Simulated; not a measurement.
Consider SiO$_{2}$.

```
Si O
1.0
     5.06907    0.00000    0.00000
    -2.53454    4.38995    0.00000
     0.00000    0.00000    8.55849
Si O
4 8
Cartesian
  0.0000 2.9266 3.7412
  0.0000 2.9266 0.5381
  2.5346 1.4633 4.8173
  2.5346 1.4633 8.0204
  2.1354 0.0000 0.0000
  0.0000 2.9266 2.1396
  2.5346 1.4633 6.4189
  -1.4668 2.5406 4.2792
  1.4668 2.5406 0.0000
  2.9337 0.0000 4.2792
  1.0677 1.8493 4.2792
  -1.0677 1.8493 0.0000
```

Space group P6₃22; a cell that goes back to a database of computed crystals (as listed there, or changed since), not necessarily the ambient phase; computed pressure about 4 GPa in this cell; the program warned that the cutoff is below the recommended one.

The calculation used an electronic-structure code, Kohn-Sham DFT of a periodic cell, PBE, built-in PAW.

> What can the converged valence pseudo-density and electron localisation function tell about the bonding?

Si–O (1.60 Å): the density is about 1.2 e/Å³ at the midpoint; the ELF peaks at about 0.85 between the atoms: a short, strongly polar bond.

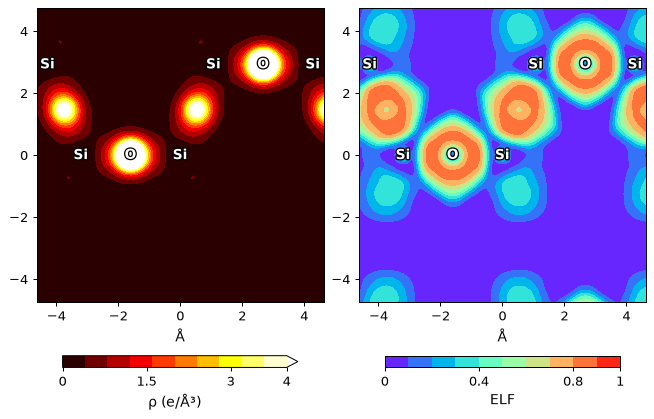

Computed valence pseudo-density and electron localisation function on the (110) plane of the conventional cell, in this order. Atoms just off the plane (O, 0.4 Å away) can leave unmarked features too.

The density is the valence pseudo-density of a PAW calculation; it isn't the true density close to the nuclei.

Timing: the PBE single point behind this (12 atoms in its input) took 4.8 s of wall time on 4 threads of Arm Neoverse V1, with a peak memory of 0.44 GiB. Command: `dft run input.yaml --threads 4 --pin off --max-ram 11264MiB --backend cpu --events-out ev --progress --plain --runs-dir out`. The host was shared with other jobs. The program was a development build.
